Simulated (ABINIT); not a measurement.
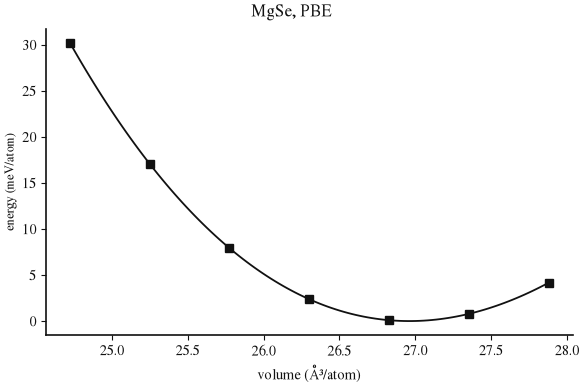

The plot gives the computed energy against volume for MgSe, space group P6_3mc (No. 186).

Structure:
```cif
data_structure
_symmetry_space_group_name_H-M 'P 1'
_symmetry_Int_Tables_number 1
_cell_length_a 4.2215
_cell_length_b 4.2215
_cell_length_c 6.8167
_cell_angle_alpha 90.000
_cell_angle_beta 90.000
_cell_angle_gamma 120.000
_cell_volume 105.20
loop_
_atom_site_label
_atom_site_type_symbol
_atom_site_fract_x
_atom_site_fract_y
_atom_site_fract_z
_atom_site_occupancy
Se1 Se 0.33333 0.66667 0.37669 1
Se2 Se 0.66667 0.33333 0.87669 1
Mg1 Mg 0.33333 0.66667 0.99831 1
Mg2 Mg 0.66667 0.33333 0.49831 1
```

Computed with ABINIT 10.8.3: plane-wave DFT, no spin polarisation; energies at scaled volumes of the given cell, shape and fractions fixed, counted from the fit's minimum, third-order Birch-Murnaghan fit. Level: PBE.

k mesh 7×7×4; occupations Fermi–Dirac; smearing width 0.05 eV; potentials JTH PAW PBE v2.0; wave cutoff 517 eV; program settings ecut fine grid 1034.03 eV.

This calculation gives: equilibrium volume 26.96 Å³/atom and bulk modulus 45.1 GPa.

Now Se is replaced by S on all its sites, which gives MgS in the same structure. The second calculation uses wave cutoff 544.2277 eV and k mesh 8×8×4. How do these quantities change?

The equilibrium volume falls from 26.96 to 23.11 Å³/atom (−14 %) and the bulk modulus rises from 45.1 to 54.7 GPa (+21 %).

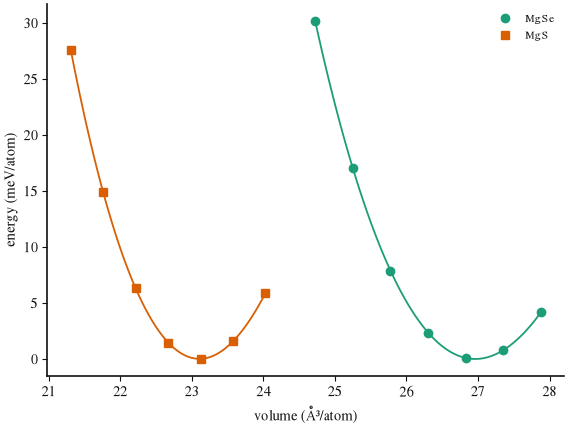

The two results together.

For both, limits of the calculation: pressures at fixed basis lie under the slope of the energies; shape and atomic fractions are frozen while scaling, which makes layered, chain and framework solids too stiff.

V0 and the bulk modulus come from third-order Birch–Murnaghan fits.

Run times: of two timed runs behind this (PBE equation of state; inputs of 4 atoms), the shorter took 3.4 min of wall time and the longer 4.5 min, on one thread of Arm Neoverse V1 or Arm Neoverse V2. Launch command: `abinit run.abi > log 2>&1`. The hosts were shared with other jobs, which can slow a run.
